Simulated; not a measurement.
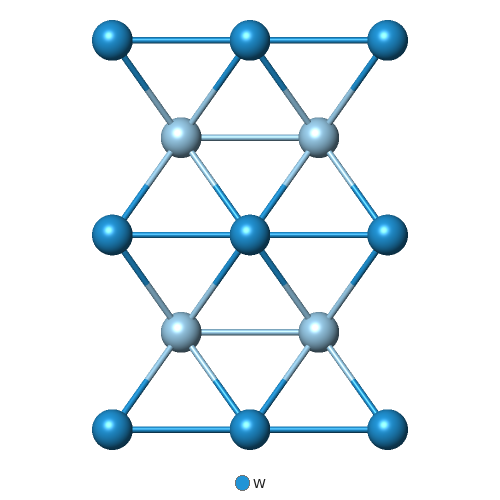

The system is CO on a W(110) slab cut from the Fm-3m phase, its upper half relaxed before the scan (16 atoms of substrate and one adsorbate in a 2 × 2 cell); the picture shows it without the atoms that are moved over the map. 
- CO (O end down) is moved over the surface cell at a fixed height above a rigid substrate; the origin of the map has the adsorbate above W13; the height is held at 3.10 Å.
- Places are given modulo a cell vector. The map is drawn in real space over the plane of the surface.
- The grid has 6 × 10 points; 24 points were computed and 36 follow by symmetry.
- Places are given in fractions of the 1 × 1 surface cell.
- Energies are in meV, from the lowest grid point.
- At a fixed height the lowest place need not be the adsorption site. The runs have no spin polarisation; a magnetic state may lie lower.
- These are results of DFT PBE+D3(BJ), scalar-relativistic, plane waves, PAW, not measurements. Settings: cutoff 420 eV, k-mesh 5×4×1, gaussian smearing 0.1 eV, no spin polarisation.

Range: position of O17 along the first surface vector from 0.000 to 0.833; position of O17 along the second surface vector from 0.0 to 0.9.

### Predict the map.

The lowest grid point is at (0/6, 2/10) of the cell vectors; the map holds 2 wells of about this depth. The highest grid point, a bridge site between two W atoms, (3/6, 0/10) of the cell vectors, lies 24.0 meV above the lowest. On the interpolated surface the easiest way out of the lowest well to a well of about the same depth near (0/6, 8/10) of the cell vectors passes a barrier of about 3.9 meV, counted from the interpolated bottom of the well.

```csv
"second ↓, first →",0/6,1/6,2/6,3/6,4/6,5/6
9/10,2.1,6.9,17.2,22.6,17.2,6.9
8/10,0.0,4.8,14.7,19.8,14.7,4.8
7/10,0.5,4.8,13.4,17.8,13.4,4.8
6/10,3.0,6.5,13.5,17.0,13.5,6.5
5/10,4.3,7.5,13.8,17.0,13.8,7.5
4/10,3.0,6.5,13.5,17.0,13.5,6.5
3/10,0.5,4.8,13.4,17.8,13.4,4.8
2/10,0.0,4.8,14.7,19.8,14.7,4.8
1/10,2.1,6.9,17.2,22.6,17.2,6.9
0/10,3.7,8.4,18.5,24.0,18.5,8.4
```

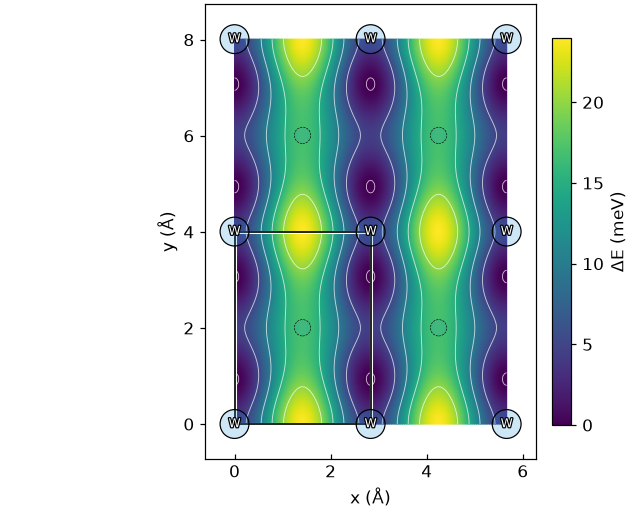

The picture shows a smooth colour map with a few white contour lines, labelled circles for the atoms of the top layer and small ones for the second layer, the outline of one cell of the 2 × 2 shown. Between grid points the surface is interpolated.

The whole map (24 points run) took 13 min on 4 threads of Intel(R) Xeon(R) 6975P-C (Granite Rapids), on a shared host.

PAW datasets: the set soft_1.
